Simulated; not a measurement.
**Geometry relaxation of Zn5S6 (part 1 of 2)**

Zn5S6 (defect cell, 11 atoms in the cell), computed with DFT PBE, scalar-relativistic, plane waves, PAW, spin-polarised.

The structure derives from a Materials Project entry. It belongs to a series of runs on one base structure; here: Zn vacancy (site b), charge +0, atoms relaxed at the host's cell.

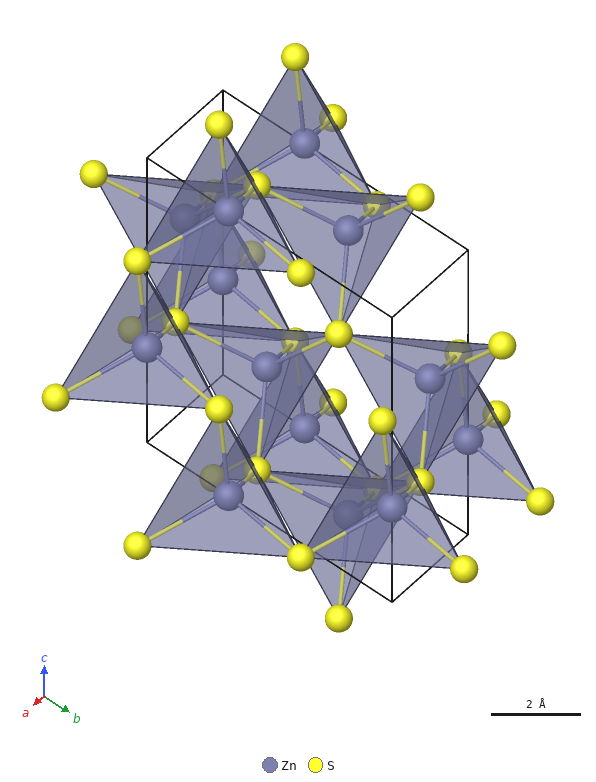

The starting structure (polyhedral view of the cell of the calculation, seen slightly off an axis; polyhedra are completed across the faces of the cell).

## The input
```yaml
crystal:
  lattice:
    - [0.0, 0.0, -6.3046430411]
    - [-5.7661004008, -3.3290596185, 0.0]
    - [1.0e-10, 6.6581192371, 0.0]
  atoms:
    - { symbol: Zn, position: [0.9997333264, 1.0, 0.3333333333] }
    - { symbol: Zn, position: [0.9997333264, 0.3333333333, 1.0] }
    - { symbol: Zn, position: [0.4997333264, 0.3333333333, 0.3333333333] }
    - { symbol: Zn, position: [0.4997333264, 0.6666666667, 1.0] }
    - { symbol: Zn, position: [0.4997333264, 1.0, 0.6666666667] }
    - { symbol: S, position: [0.6252666736, 0.6666666667, 0.6666666667], spin: 0.5 }
    - { symbol: S, position: [0.6252666736, 1.0, 0.3333333333] }
    - { symbol: S, position: [0.6252666736, 0.3333333333, 1.0] }
    - { symbol: S, position: [0.1252666736, 0.3333333333, 0.3333333333], spin: 0.5 }
    - { symbol: S, position: [0.1252666736, 0.6666666667, 1.0], spin: 0.5 }
    - { symbol: S, position: [0.1252666736, 1.0, 0.6666666667], spin: 0.5 }
  host:
    lattice:
      - [3.8440669338, 0.0, 0.0]
      - [-1.9220334669, 3.3290596186, 0.0]
      - [0.0, 0.0, 6.3046430411]
    atoms:
      - { symbol: Zn, position: [0.3333333333, 0.6666666667, 0.0002666736] }
      - { symbol: Zn, position: [0.6666666667, 0.3333333333, 0.5002666736] }
      - { symbol: S, position: [0.3333333333, 0.6666666667, 0.3747333264] }
      - { symbol: S, position: [0.6666666667, 0.3333333333, 0.8747333264] }
basis:
  ecutwfc: 420
  xc_grid: 2
kpoints:
  mp_grid: { grid: [2, 2, 2], shift: [0.0, 0.0, 0.0] }
hamiltonian:
  xc: pbe
scf:
  occupations: { method: gaussian, width: 0.01 }
output:
  forces: true
  stress: false
  eigenvalues: true
  populations: true
  charged_corrections:
    defect_position: [0.99973333, 0.66666667, 0.66666667]
    epsilon: [[9.0014, 0.0, 0.0], [0.0, 9.0014, 0.0], [0.0, 0.0, 9.607]]
  write_density: true
  write_potential: true
  elf: true
  volumetric_format: npy
magnetization:
  spin_polarized: true
relax:
  adjacent_minimum: "off"
  f_tol: 0.025
  max_steps: 45
```

Run on 4 threads of Arm Neoverse V1, 24 GiB of memory available, shared host.

Launched with:
```bash
dft run input.yaml --threads 4 --pin off --max-ram 8192MiB --backend cpu --events-out ev --progress --plain --runs-dir out
```

## The program's output
```
Engine: dft, aarch64-unknown-linux-gnu
Pseudopotentials: kind: paw
Pseudopotential: Zn, paw, valence charge 12, recommended cutoff 420 eV (normal), Zn.paw
Pseudopotential: S, paw, valence charge 6, recommended cutoff 420 eV (normal), S.paw
Functional definition: PBE
  parameter kappa = 0.804
  parameter beta = 0.06672455060314922
  exchange = pbe_x(kappa = kappa, mu = beta*pi^2/3)
  correlation = pbe_c(beta = beta)
Crystal: 11 atoms, lattice volume = 242.044 Å³
Basis set: ecut = 420 eV, 4737 PW (Γ), exchange–correlation on 90×90×90 points (8 copies of the dense FFT grid, shifted against one another)
Bands: 60, of which v1, the nominal top of the filled ones, is band 48 counted from 1 (47 counted from 0)
Symmetry: 6 space group operations
Space group: P31m (ITA 157), of the structure as read, at distance tolerance 6.2e-5 Å
Magnetic group: BNS 157.53 (UNI 1283), of the structure as read, at distance tolerance 6.2e-5 Å
k-points: 4 of 8
Non-local potential: Zn, projectors of the file, l = 0: 2, l = 1: 2, l = 2: 3, l = 3: 1
Non-local potential: S, projectors of the file, l = 0: 2, l = 1: 2, l = 2: 2
PAW form: soft (Blöchl's): semilocal exchange-correlation on the pseudo side does not see the compensation charge
PAW one-centre angular grid: Zn, 590 points (default); XC on 64 Gauss nodes
PAW one-centre angular grid: S, 110 points (default); XC on 64 Gauss nodes
Initial density: superposition of atomic densities (chi_scale 0.1, normalization cell, long waves kept (reshape's long-wave potential 0.08 eV rms))
Starting moments: Σ|m| = 2 μB on 4 of 11 sites
Initial wavefunctions: pseudopotential atomic-orbital guess
Functional: x = pbe(κ = 0.804, μ = 0.2195149727645171), c = pbe(β = 0.06672455060314922)
iter 1 solved again at ethr=2.08e-3 eV; its pass at ethr=3.10e-3 eV (dr2=2.00e0 eV) is discarded
SCF iter   1: F=—  HF=-22013.589801 eV  |F-HF|=—  |Δ(HF+E_count)|=         —  Δρ=1.91e-2 (↑1.91e-2 ↓1.91e-2)  dr2=2.01e0  dr2_m=7.37e-2  M=0.750 μB ∫|m|=0.871 μB  β_m=0.30  ethr=2.08e-3  ⟨swp⟩=1.1  Hψ=2660  notcnv=0
preconditioner: auto → Resta (q_TF=auto, 2.339 Å⁻¹)  ε∞=5.7  [insulator: Δε(μ)=0.064 eV  Ē_g=10.742 eV  σ=0.010 eV  W_gap=1.00  n_scr=58 (ndim 8)  ℏωp=23.4 eV  f_vac=0.018  D(μ)=0.00/eV (n_scr^D=0)  ε∞_Penn≈5.7]
spin=Collinear: Resta preconditioning applied to the charge; magnetization (m = ρ↑ − ρ↓) channel mixes plain (no charge-response kernel on spin).
SCF iter   2: F=—  HF=-22013.309181 eV  |F-HF|=—  |Δ(HF+E_count)|=   2.81e-1  Δρ=1.17e-2 (↑1.13e-2 ↓1.17e-2)  dr2=7.43e-1  dr2_m=4.10e-2  M=0.750 μB ∫|m|=0.845 μB  β_m=0.30  ethr=2.08e-3  ⟨swp⟩=3.2  Hψ=780  notcnv=0
SCF iter   3: F=—  HF=-22013.193927 eV  |F-HF|=—  |Δ(HF+E_count)|=   1.15e-1  Δρ=5.55e-3 (↑4.81e-3 ↓5.55e-3)  dr2=1.34e-1  dr2_m=2.25e-2  M=0.750 μB ∫|m|=0.828 μB  β_m=0.30  ethr=7.73e-4  ⟨swp⟩=2.0  Hψ=595  notcnv=0  defer=46
SCF iter   4: F=—  HF=-22013.207805 eV  |F-HF|=—  |Δ(HF+E_count)|=   1.39e-2  Δρ=2.87e-3 (↑2.69e-3 ↓2.87e-3)  dr2=1.52e-2  dr2_m=1.23e-2  M=0.750 μB ∫|m|=0.816 μB  β_m=0.30  ethr=1.40e-4  ⟨swp⟩=2.0  Hψ=804  notcnv=0  defer=52
SCF iter   5: F=—  HF=-22013.218477 eV  |F-HF|=—  |Δ(HF+E_count)|=   1.07e-2  Δρ=2.01e-3 (↑1.96e-3 ↓2.01e-3)  dr2=5.08e-3  dr2_m=6.87e-3  M=0.750 μB ∫|m|=0.808 μB  β_m=0.30  ethr=1.58e-5  ⟨swp⟩=2.2  Hψ=643  notcnv=0  defer=52
SCF iter   6: F=—  HF=-22013.224457 eV  |F-HF|=—  |Δ(HF+E_count)|=   5.98e-3  Δρ=1.37e-3 (↑1.37e-3 ↓1.35e-3)  dr2=1.07e-3  dr2_m=3.86e-3  M=0.750 μB ∫|m|=0.802 μB  β_m=0.30  ethr=5.29e-6  ⟨swp⟩=2.5  Hψ=671  notcnv=0  defer=52
SCF iter   7: F=—  HF=-22013.227318 eV  |F-HF|=—  |Δ(HF+E_count)|=   2.86e-3  Δρ=1.03e-3 (↑9.87e-4 ↓1.03e-3)  dr2=2.37e-4  dr2_m=2.20e-3  M=0.750 μB ∫|m|=0.797 μB  β_m=0.30  ethr=1.11e-6  ⟨swp⟩=2.0  Hψ=854  notcnv=0  defer=52
Mixer restart at iter 7: flushing history
spin-set hold released at iteration 7 (site moments contracting): the magnetisation degrees of freedom join the quasi-Newton model from the next iteration; the mixer history was flushed
SCF iter   8: F=—  HF=-22013.228640 eV  |F-HF|=—  |Δ(HF+E_count)|=   1.32e-3  Δρ=7.77e-4 (↑7.49e-4 ↓7.77e-4)  dr2=1.61e-4  dr2_m=1.26e-3  M=0.750 μB ∫|m|=0.794 μB  β_m=0.65  ethr=2.47e-7  ⟨swp⟩=2.0  Hψ=802  notcnv=0  defer=52
SCF iter   9: F=—  HF=-22013.230547 eV  |F-HF|=—  |Δ(HF+E_count)|=   1.91e-3  Δρ=6.78e-5 (↑6.78e-5 ↓6.54e-5)  dr2=1.81e-5  dr2_m=6.90e-6  M=0.750 μB ∫|m|=0.784 μB  β_m=0.81  ethr=1.68e-7  ⟨swp⟩=3.0  Hψ=940  notcnv=0  defer=52
SCF iter  10: F=—  HF=-22013.230581 eV  |F-HF|=—  |Δ(HF+E_count)|=   3.48e-5  Δρ=4.97e-5 (↑4.07e-5 ↓4.97e-5)  dr2=1.28e-5  dr2_m=6.49e-7  M=0.750 μB ∫|m|=0.783 μB  β_m=0.70  ethr=1.63e-8  ⟨swp⟩=15.4  Hψ=4606  notcnv=0
SCF iter  11: F=—  HF=-22013.230581 eV  |F-HF|=—  |Δ(HF+E_count)|=   5.43e-7  Δρ=2.10e-5 (↑2.10e-5 ↓1.32e-5)  dr2=2.33e-6  dr2_m=1.10e-7  M=0.750 μB ∫|m|=0.783 μB  β_m=0.77  ethr=1.33e-8  ⟨swp⟩=10.9  Hψ=4062  notcnv=0
SCF iter  12: F=-22013.230583 eV  HF=-22013.230583 eV  |F-HF|=1.32e-7  |Δ(HF+E_count)|=   2.28e-6  Δρ=6.33e-6 (↑4.65e-6 ↓6.33e-6)  dr2=6.99e-7  dr2_m=8.46e-9  M=0.750 μB ∫|m|=0.783 μB  ethr=2.43e-9  ⟨swp⟩=9.5  Hψ=3332  notcnv=0
SCF 1 converged in 12 iterations: F = -22013.230583 eV  dr2 = 6.99e-7
  greatest PAW one-centre occupation: 0.984 electrons in one spin orbital (limit 2), on the Zn atom at site 1 (counted from 0), in its partial waves of l = 2
relax step   1: F+E_penalty+E_count = -22013.23058330 eV  Δ(F+E_penalty+E_count) = +0.000e0 eV  max|allowed force component| = 2.848e-1 eV/Å  Δτ_max = 0.0000 Å  (12 SCF iters, dr2 threshold 1.56e-5 eV, accepted)
Initial density: handed on by an earlier stage of this run
Starting moments: Σ|m| = 2 μB on 4 of 11 sites; this step starts from the density that it was given
Initial wavefunctions: those handed on with the density
iter 1 solved again at ethr=2.21e-6 eV; its pass at ethr=3.10e-3 eV (dr2=2.12e-3 eV) is discarded
SCF iter   1: F=—  HF=-22013.253262 eV  |F-HF|=—  |Δ(HF+E_count)|=         —  Δρ=6.25e-4 (↑6.25e-4 ↓6.12e-4)  dr2=2.31e-3  dr2_m=4.04e-5  M=0.750 μB ∫|m|=0.783 μB  β_m=0.30  ethr=2.21e-6  ⟨swp⟩=3.0  Hψ=1654  notcnv=0  defer=54
preconditioner: auto → Resta (q_TF=auto, 2.339 Å⁻¹)  ε∞=6.1  [insulator: Δε(μ)=0.106 eV  Ē_g=10.352 eV  σ=0.010 eV  W_gap=1.00  n_scr=58 (ndim 8)  ℏωp=23.4 eV  f_vac=0.047  D(μ)=0.00/eV (n_scr^D=0)  ε∞_Penn≈6.1]
spin=Collinear: Resta preconditioning applied to the charge; magnetization (m = ρ↑ − ρ↓) channel mixes plain (no charge-response kernel on spin).
SCF iter   2: F=—  HF=-22013.252887 eV  |F-HF|=—  |Δ(HF+E_count)|=   3.75e-4  Δρ=4.15e-4 (↑4.15e-4 ↓4.05e-4)  dr2=8.20e-4  dr2_m=2.39e-5  M=0.750 μB ∫|m|=0.783 μB  β_m=0.52  ethr=2.21e-6  ⟨swp⟩=1.1  Hψ=464  notcnv=0  defer=54
SCF iter   3: F=—  HF=-22013.252722 eV  |F-HF|=—  |Δ(HF+E_count)|=   1.64e-4  Δρ=1.20e-4 (↑1.14e-4 ↓1.20e-4)  dr2=7.49e-5  dr2_m=2.48e-6  M=0.750 μB ∫|m|=0.783 μB  β_m=0.52  ethr=8.54e-7  ⟨swp⟩=2.0  Hψ=757  notcnv=0  defer=54
SCF iter   4: F=—  HF=-22013.252722 eV  |F-HF|=—  |Δ(HF+E_count)|=   7.77e-8  Δρ=3.90e-5 (↑3.81e-5 ↓3.90e-5)  dr2=1.22e-5  dr2_m=5.69e-7  M=0.750 μB ∫|m|=0.783 μB  β_m=0.60  ethr=7.80e-8  ⟨swp⟩=2.0  Hψ=754  notcnv=0  defer=54
iter 5 did not close the SCF: its close was put off for a magnetic moment that had not settled (scf_convergence_deferred on its scf_iter line)
SCF iter   5: F=-22013.252726 eV  HF=-22013.252728 eV  |F-HF|=1.57e-6  |Δ(HF+E_count)|=   5.67e-6  Δρ=1.94e-5 (↑1.49e-5 ↓1.94e-5)  dr2=4.85e-6  dr2_m=1.31e-7  M=0.750 μB ∫|m|=0.783 μB  β_m=0.64  ethr=5.28e-9  ⟨swp⟩=15.8  Hψ=3854  notcnv=0
SCF iter   6: F=-22013.252729 eV  HF=-22013.252729 eV  |F-HF|=4.34e-8  |Δ(HF+E_count)|=   7.44e-7  Δρ=6.14e-6 (↑6.14e-6 ↓5.90e-6)  dr2=4.58e-7  dr2_m=2.30e-9  M=0.750 μB ∫|m|=0.783 μB  ethr=5.05e-9  ⟨swp⟩=7.0  Hψ=3309  notcnv=0
SCF 2 converged in 6 iterations: F = -22013.252729 eV  dr2 = 4.58e-7
relax step   2: F+E_penalty+E_count = -22013.25272882 eV  Δ(F+E_penalty+E_count) = -2.215e-2 eV  max|allowed force component| = 1.724e-1 eV/Å  Δτ_max = 0.0163 Å  (6 SCF iters, dr2 threshold 5.07e-6 eV, accepted)
SCF iter   1: F=—  HF=-22013.266360 eV  |F-HF|=—  |Δ(HF+E_count)|=         —  Δρ=9.13e-4 (↑9.13e-4 ↓9.01e-4)  dr2=5.23e-3  dr2_m=1.12e-4  M=0.750 μB ∫|m|=0.783 μB  β_m=0.30  ethr=5.14e-5  ⟨swp⟩=3.8  Hψ=1118  notcnv=0  defer=54
preconditioner: auto → Resta (q_TF=auto, 2.339 Å⁻¹)  ε∞=6.1  [insulator: Δε(μ)=0.138 eV  Ē_g=10.378 eV  σ=0.010 eV  W_gap=1.00  n_scr=58 (ndim 8)  ℏωp=23.4 eV  f_vac=0.049  D(μ)=0.00/eV (n_scr^D=0)  ε∞_Penn≈6.1]
spin=Collinear: Resta preconditioning applied to the charge; magnetization (m = ρ↑ − ρ↓) channel mixes plain (no charge-response kernel on spin).
SCF iter   2: F=—  HF=-22013.265587 eV  |F-HF|=—  |Δ(HF+E_count)|=   7.73e-4  Δρ=6.10e-4 (↑6.10e-4 ↓6.05e-4)  dr2=1.87e-3  dr2_m=6.67e-5  M=0.750 μB ∫|m|=0.783 μB  β_m=0.53  ethr=5.44e-6  ⟨swp⟩=1.5  Hψ=564  notcnv=0  defer=54
SCF iter   3: F=—  HF=-22013.265255 eV  |F-HF|=—  |Δ(HF+E_count)|=   3.32e-4  Δρ=1.67e-4 (↑1.67e-4 ↓1.67e-4)  dr2=1.62e-4  dr2_m=6.97e-6  M=0.750 μB ∫|m|=0.783 μB  β_m=0.52  ethr=1.95e-6  ⟨swp⟩=2.0  Hψ=806  notcnv=0  defer=54
SCF iter   4: F=—  HF=-22013.265207 eV  |F-HF|=—  |Δ(HF+E_count)|=   4.81e-5  Δρ=6.55e-5 (↑5.77e-5 ↓6.55e-5)  dr2=2.90e-5  dr2_m=2.32e-6  M=0.750 μB ∫|m|=0.783 μB  β_m=0.65  ethr=1.69e-7  ⟨swp⟩=2.1  Hψ=764  notcnv=0  defer=54
SCF iter   5: F=—  HF=-22013.265222 eV  |F-HF|=—  |Δ(HF+E_count)|=   1.53e-5  Δρ=3.47e-5 (↑2.99e-5 ↓3.47e-5)  dr2=1.02e-5  dr2_m=4.86e-7  M=0.750 μB ∫|m|=0.783 μB  β_m=0.64  ethr=3.02e-8  ⟨swp⟩=2.0  Hψ=766  notcnv=0  defer=54
iter 6 did not close the SCF: its close was put off for a magnetic moment that had not settled (scf_convergence_deferred on its scf_iter line)
SCF iter   6: F=-22013.265223 eV  HF=-22013.265223 eV  |F-HF|=1.67e-8  |Δ(HF+E_count)|=   1.12e-6  Δρ=1.00e-5 (↑9.86e-6 ↓1.00e-5)  dr2=9.75e-7  dr2_m=2.53e-8  M=0.750 μB ∫|m|=0.783 μB  β_m=0.64  ethr=1.94e-9  ⟨swp⟩=13.4  Hψ=3766  notcnv=0
iter 7 did not close the SCF: its close was put off for a magnetic moment that had not settled (scf_convergence_deferred on its scf_iter line)
SCF iter   7: F=-22013.265224 eV  HF=-22013.265223 eV  |F-HF|=1.32e-7  |Δ(HF+E_count)|=   4.01e-7  Δρ=5.64e-6 (↑5.64e-6 ↓5.57e-6)  dr2=2.55e-7  dr2_m=1.05e-8  M=0.750 μB ∫|m|=0.783 μB  β_m=0.71  ethr=1.02e-9  ⟨swp⟩=6.9  Hψ=3269  notcnv=0
iter 8 did not close the SCF: its close was put off for a magnetic moment that had not settled (scf_convergence_deferred on its scf_iter line)
SCF iter   8: F=-22013.265224 eV  HF=-22013.265224 eV  |F-HF|=1.08e-7  |Δ(HF+E_count)|=   2.49e-7  Δρ=4.20e-6 (↑3.33e-6 ↓4.20e-6)  dr2=1.40e-7  dr2_m=2.26e-9  M=0.750 μB ∫|m|=0.783 μB  β_m=0.61  ethr=2.66e-10  ⟨swp⟩=6.4  Hψ=2943  notcnv=0
SCF iter   9: F=-22013.265224 eV  HF=-22013.265224 eV  |F-HF|=1.10e-8  |Δ(HF+E_count)|=   4.59e-9  Δρ=1.02e-6 (↑9.92e-7 ↓1.02e-6)  dr2=1.31e-8  dr2_m=2.87e-10  M=0.750 μB ∫|m|=0.783 μB  ethr=1.46e-10  ⟨swp⟩=5.8  Hψ=2843  notcnv=0
SCF 3 converged in 9 iterations: F = -22013.265224 eV  dr2 = 1.31e-8
  greatest PAW one-centre occupation: 0.984 electrons in one spin orbital (limit 2), on the Zn atom at site 3 (counted from 0), in its partial waves of l = 2
relax step   3: F+E_penalty+E_count = -22013.26522367 eV  Δ(F+E_penalty+E_count) = -1.249e-2 eV  max|allowed force component| = 7.059e-3 eV/Å  Δτ_max = 0.0221 Å  (9 SCF iters, dr2 threshold 1.86e-6 eV, accepted)
iter 1 solved again at ethr=1.37e-11 eV; its pass at ethr=3.10e-3 eV (dr2=1.31e-8 eV) is discarded
SCF iter   1: F=—  HF=-22013.265224 eV  |F-HF|=—  |Δ(HF+E_count)|=         —  Δρ=1.02e-6 (↑9.92e-7 ↓1.02e-6)  dr2=1.31e-8  dr2_m=2.87e-10  M=0.750 μB ∫|m|=0.783 μB  β_m=0.30  ethr=1.37e-11  ⟨swp⟩=1.0  Hψ=1168  notcnv=0
preconditioner: auto → Resta (q_TF=auto, 2.339 Å⁻¹)  ε∞=6.1  [insulator: Δε(μ)=0.140 eV  Ē_g=10.375 eV  σ=0.010 eV  W_gap=1.00  n_scr=58 (ndim 8)  ℏωp=23.4 eV  f_vac=0.049  D(μ)=0.00/eV (n_scr^D=0)  ε∞_Penn≈6.1]
spin=Collinear: Resta preconditioning applied to the charge; magnetization (m = ρ↑ − ρ↓) channel mixes plain (no charge-response kernel on spin).
iter 2 did not close the SCF: its close was put off for a magnetic moment that had not settled (scf_convergence_deferred on its scf_iter line)
SCF iter   2: F=-22013.265224 eV  HF=-22013.265224 eV  |F-HF|=8.83e-9  |Δ(HF+E_count)|=   4.39e-9  Δρ=7.96e-7 (↑7.68e-7 ↓7.96e-7)  dr2=8.21e-9  dr2_m=1.63e-10  M=0.750 μB ∫|m|=0.783 μB  β_m=0.65  ethr=1.37e-11  ⟨swp⟩=6.1  Hψ=2249  notcnv=0
SCF iter   3: F=-22013.265224 eV  HF=-22013.265224 eV  |F-HF|=9.02e-10  |Δ(HF+E_count)|=   1.00e-8  Δρ=5.55e-7 (↑5.25e-7 ↓5.55e-7)  dr2=3.15e-9  dr2_m=2.18e-11  M=0.750 μB ∫|m|=0.783 μB  ethr=8.56e-12  ⟨swp⟩=4.6  Hψ=2459  notcnv=0
SCF 4 converged in 3 iterations: F = -22013.265224 eV  dr2 = 3.15e-9
relax step   4: F+E_penalty+E_count = -22013.26522367 eV  Δ(F+E_penalty+E_count) = -2.481e-9 eV  max|allowed force component| = 7.051e-3 eV/Å  Δτ_max = 0.0000 Å  (3 SCF iters, accepted)
```

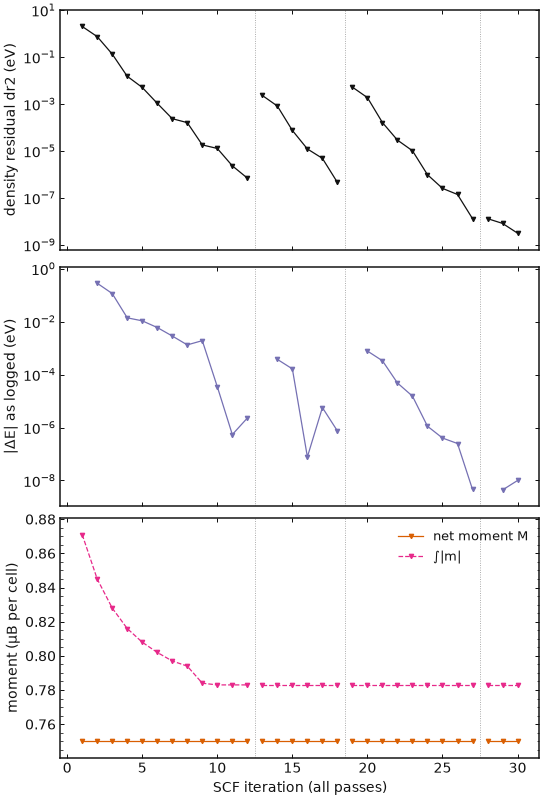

Convergence of the self-consistent field: density residual dr2, size of the energy change and magnetic moment against the SCF iteration. The dotted lines part the SCF passes of the relaxation: geometry steps, rejected trials and re-solves on a re-selected basis. The passes take 12, 6, 9 and 3 iterations. The net moment stays at 0.8 μB per cell.

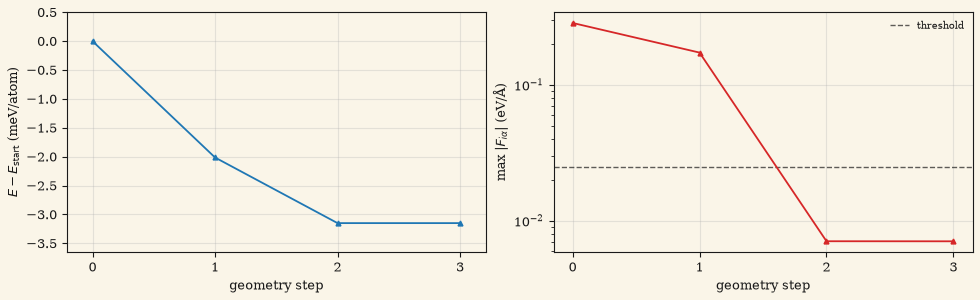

Progress of the relaxation, step by step (the first geometry is step 0 here and step 1 in the log).

Timing: the PBE relaxation behind this (11 atoms in its input) took 11 s (wall time) on 4 threads of Arm Neoverse V1. The machine was shared, so the time is rough. The program was a development build.
